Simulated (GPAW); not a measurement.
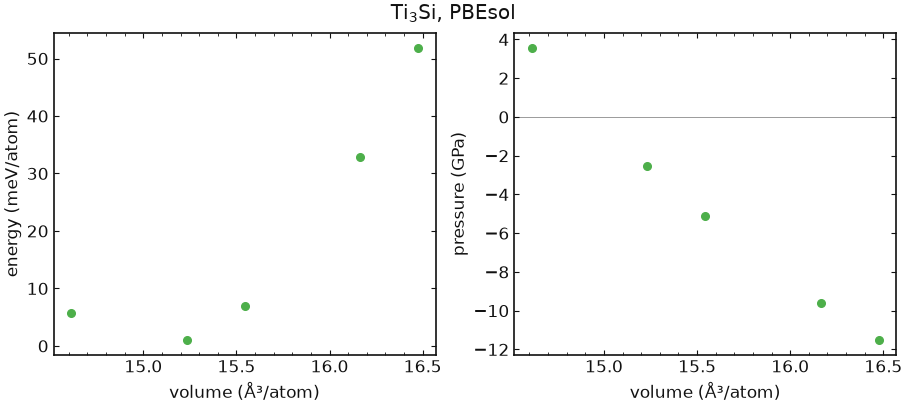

The figure shows the energy and pressure against volume for Ti₃Si, space group Fm-3m (No. 225).

Cell as given: a = 4.447 Å, b = 4.447 Å, c = 4.447 Å, α = 60.00°, β = 60.00°, γ = 60.00°; 4 atoms.

Method: PAW DFT in plane waves, on a grid or in atomic orbitals, no spin polarisation; energies at scaled volumes of the given cell, shape and fractions fixed, counted from the fit's minimum, third-order Birch-Murnaghan fit (GPAW 26.7.0). Level: PBEsol.

```
         setting                                                value
          k mesh                                                7×7×7
     occupations                                          Fermi–Dirac
  smearing width                                              0.05 eV
      potentials  PAW data sets made by gpaw setup for the functional
     wave cutoff                                               600 eV
program settings                                             basis pw
```

The points at volume 14.92 Å³/atom and 15.86 Å³/atom are left out of the plot. What values does the calculation give there?

| volume (Å³/atom) | energy (meV/atom) | pressure (GPa) |
| --- | --- | --- |
| 14.92 | 0.47 | 0.38 |
| 15.86 | 17.68 | −7.47 |

Run time: the PBEsol equation of state behind this (4 atoms in its input) took 4 min on one thread of Arm Neoverse V2. The host was shared, so the time is rough.
